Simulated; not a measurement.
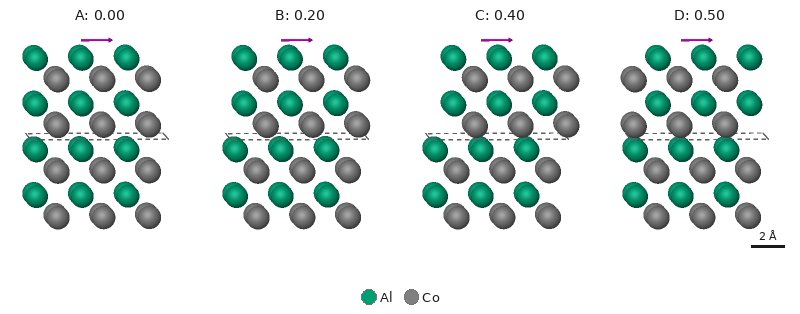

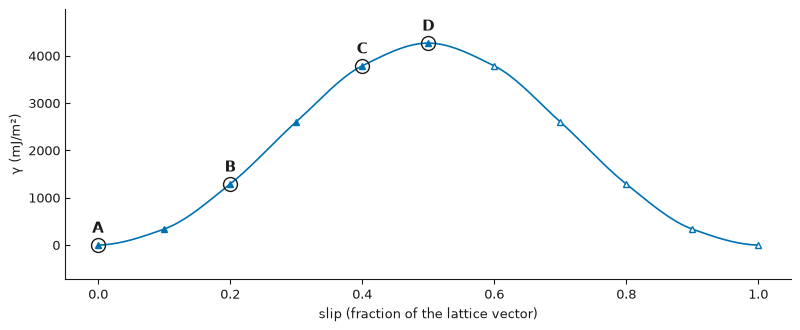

A scan of a crystal of AlCo (Pm-3m): the crystal above a cut along the (1 0 0) plane of the conventional cell (between a plane of Al below and one of Co above, 1.43 Å apart) is slid rigidly by fractions of an in-plane lattice vector 2.85 Å long (a generalised stacking fault). One cut stands in each cell, which starts 8.6 Å high; nothing is relaxed, and the dashed outline marks the cut, the arrow on top the direction of slip. The lettered frames are marked on the plot. Hollow markers are points alike by symmetry, not computed again. The picture is a spheres-only view of the layers on both sides of the cut, seen from the side, nearly along the cut plane.

All numbers below come from an electronic-structure code, DFT PBE, scalar-relativistic, plane waves, PAW. Set-up: plane-wave cutoff 420 eV; k-point mesh 21 × 21 × 7; occupations gaussian; smearing width 0.15 eV; no spin polarisation. Energies (free energies at the smearing named) are counted from the relaxed crystal.

### Describe the profile.

The curve starts and ends at zero, since a full lattice vector restores the crystal. Its highest computed point is 4269 mJ/m² at slip 0.50, which the unstable stacking-fault energy of this rigid path equals or slightly exceeds. No local minimum shows among the points, so there is no metastable fault on this line. The path is symmetric about half-way. Relaxation across the fault would lower the values.

Limits of the set-up: an element that often carries a moment was run without spin polarisation.

Time and hardware: 6 of the runs behind this (PBE single point; inputs of 6 atoms) needed 7.2 to 50 s of wall time each (median 40 s), on 2 threads of Intel Xeon 6975P-C (Granite Rapids). Launch command: `dft run input.yaml --threads 2 --pin off --max-ram 5120MiB --backend cpu --events-out ev --progress --plain --runs-dir out`. The hosts were shared, so the times are rough. The program was a development build.
